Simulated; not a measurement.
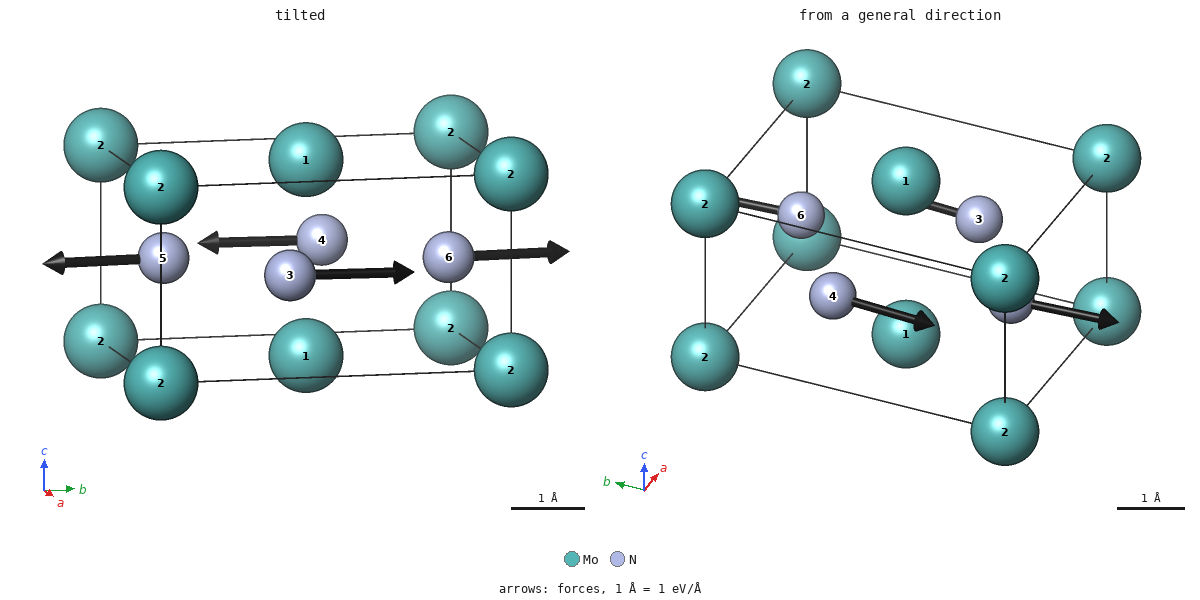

Shown here is a spheres-only view of the crystal, taken slightly off an axis and from a general direction. The wireframe shows the simulation cell. The arrows are the computed forces on the atoms.

System: MoN₂. Results below were computed with an electronic-structure code, DFT PBE, scalar-relativistic, plane waves, PAW; the settings were plane waves to 420 eV, 12×12×18 k-points, Gaussian smearing of 0.15 eV, no spin polarisation.

> Are the forces small enough to call this converged?

No. The atoms still feel forces of up to about 1.4 eV/Å, far above a usual threshold of 0.01 to 0.03 eV/Å.

> Which atom has the biggest force on it?

All N atoms, about 1.4 eV/Å.

It goes back to a structure listed in the Materials Project. The cell was then strained or its atoms displaced on purpose. An electronic-structure calculation with the program was run on it.

Cost: the PBE single point behind this (6 atoms in its input) needed 17 s of wall time on one thread of Intel Xeon 6975P-C (Granite Rapids), with a peak memory of 0.78 GiB. The host was shared with other jobs. The program was a development build.
